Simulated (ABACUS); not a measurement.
## A series of single points on SiO2

System: SiO2 (6 atoms in the cell).
Method: Kohn-Sham DFT of a periodic cell, PBE, PseudoDojo NC SR 0.4.1 PBE standard, no spin polarisation (ABACUS 3.10.1).

The 7 runs differ only in the geometry, by an even scaling of the cell at fixed fractional positions. The structure derives from a Materials Project entry.

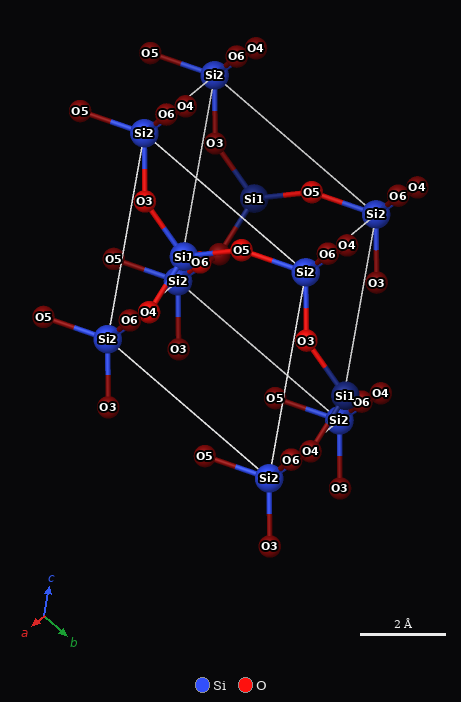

Figure 1. The structure of run 4 (ball-and-stick view of the cell of the calculation, seen slightly off an axis; neighbours outside the cell are drawn fainter; atoms are numbered from 1 in the order of the input).

**The input of run 4**
```
INPUT_PARAMETERS
suffix              SiO2
calculation         scf
basis_type          pw
pseudo_dir          ./
symmetry            1
dft_functional      pbe
ecutwfc             84
pseudo_rcut         10
nspin               1
nbands              20
ks_solver           dav
smearing_method     fd
smearing_sigma      0.00367493
scf_thr             1e-08
scf_nmax            100
mixing_type         broyden
mixing_beta         0.7
cal_force           1
cal_stress          1
kpar                4
```

**File STRU of run 4**
```
ATOMIC_SPECIES
Si 28.0850 Si.upf
O 15.9990 O.upf

LATTICE_CONSTANT
1.8897261246

LATTICE_VECTORS
-2.4772904627 2.4772904627 3.6556712422
2.4772904627 -2.4772904627 3.6556712422
2.4772904627 2.4772904627 -3.6556712422

ATOMIC_POSITIONS
Direct

Si
0.0
2
0.7500000000 0.2500000000 0.5000000000 1 1 1
0.0000000000 0.0000000000 0.0000000000 1 1 1

O
0.0
4
0.8750000000 0.0282138700 0.6532138700 1 1 1
0.7782138700 0.1250000000 0.1532138700 1 1 1
0.9717861300 0.6250000000 0.8467861300 1 1 1
0.3750000000 0.2217861300 0.3467861300 1 1 1
```

**File KPT of run 4**
```
K_POINTS
0
Gamma
8 8 8 0 0 0
```

Command:
```bash
OMP_NUM_THREADS=1 mpirun -np 4 abacus > log
```

Lattice vectors (Å) and fractional positions of run 4:
```
  -2.477290    2.477290    3.655671
   2.477290   -2.477290    3.655671
   2.477290    2.477290   -3.655671
Si  0.750000  0.250000  0.500000
Si  0.000000  0.000000  0.000000
O   0.875000  0.028214  0.653214
O   0.778214  0.125000  0.153214
O   0.971786  0.625000  0.846786
O   0.375000  0.221786  0.346786
```

Run 2 differs from it as follows:
```diff
--2.4772904627 2.4772904627 3.6556712422
-2.4772904627 -2.4772904627 3.6556712422
-2.4772904627 2.4772904627 -3.6556712422
+-2.4438094603 2.4438094603 3.6062642229
+2.4438094603 -2.4438094603 3.6062642229
+2.4438094603 2.4438094603 -3.6062642229
```

**Results, with one run withheld**

```csv
run,volume per atom (Å³),"free energy per atom, from the lowest run given (meV)",pressure (GPa),gap on the mesh (eV)
1,14.059,57.95,15.75,6.29
2,14.358,?,?,?
3,14.657,14.98,7.49,6.07
4,14.956,4.33,3.94,5.96
5,15.256,0.00,0.70,5.84
6,15.555,1.39,−2.21,5.72
7,15.854,7.97,−4.85,5.59
```

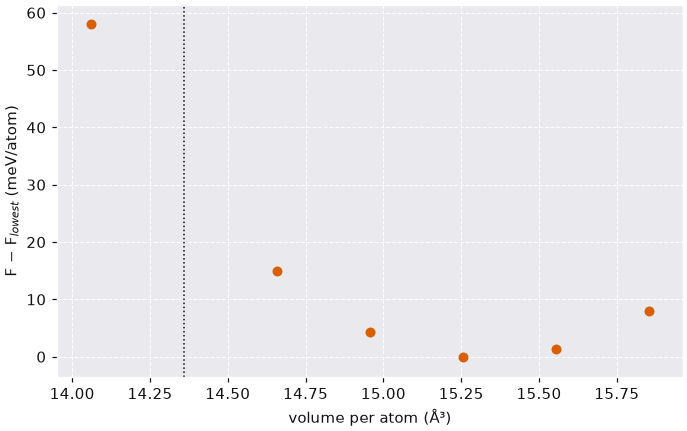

Figure 2. Free energy per atom of the runs given; the dotted line marks run 2.

Fit the runs given and predict run 2.

A cubic polynomial in V^(−2/3) (the Birch–Murnaghan form), fitted to the 6 runs given, misses them by at most 0.01 meV per atom. With x = V^(−2/3) − 0.16415 Å⁻², it reads F = 2.5762 + 2626.4 x + 6.2847e+05 x² + 1.6588e+05 x³ (meV per atom). At run 2 it gives 32.61 meV per atom, and the run itself gives 32.61. The slope of the fit gives a pressure −dF/dV of 11.44 GPa there, and the run prints 11.42 GPa. The fit has its minimum at 15.328 Å³ per atom, where V d²F/dV² gives 153 GPa. Cell shape and fractional positions are held, so this is the stiffness under even scaling; the relaxed bulk modulus wasn't computed. The gap on the mesh goes, without turning, from 6.29 eV in run 1 to 5.59 eV in run 7; run 2 has 6.18 eV. These are gaps of this functional on this mesh, which can miss the band edges; they aren't the measured gap.

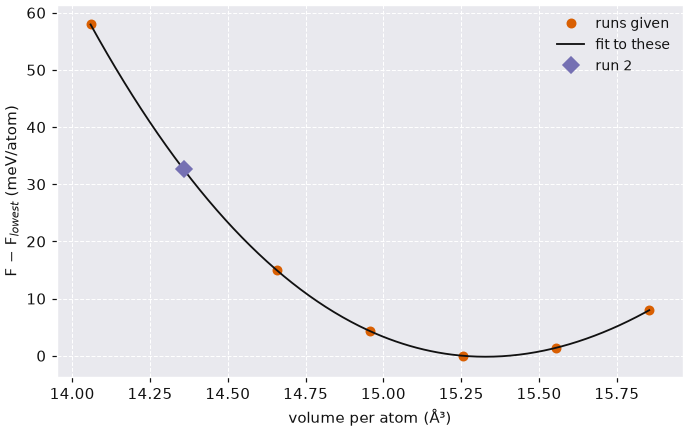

Figure 3. The fit and the withheld run.

**Some lines of the output (run 2)**
```
[...]
                             Volume (A^3) = 86.1493
 E_Fermi        0.2220439648         3.0210631276
 E_Fermi        0.3528099553         4.8002257034
 E_Fermi        0.3176716104         4.3221439940
 E_Fermi        0.3366033907         4.5797240792
 E_Fermi        0.3352461128         4.5612573662
 E_Fermi        0.3358135980         4.5689783981
 E_Fermi        0.3358109638         4.5689425581
 E_KS(sigma->0) -149.8042081657      -2038.1908154310
 E_Fermi        0.3358479397         4.5694456412
 final etot is -2038.1908154 eV
 EFERMI = 4.5694456412 eV
 TOTAL-PRESSURE: 114.167374 KBAR
 !FINAL_ETOT_IS -2038.1908154310074224 eV
```

Wall time of the runs with 6 atoms in the input: PBE single point, 31 s on 4 MPI ranks of AMD EPYC 9R45 (Zen 5); PBE equation of state (6 runs), 46 to 54 s each on 4 MPI ranks of Intel Xeon Platinum 8488C (Sapphire Rapids). This isn't a like-for-like benchmark. The hosts were shared with other jobs.
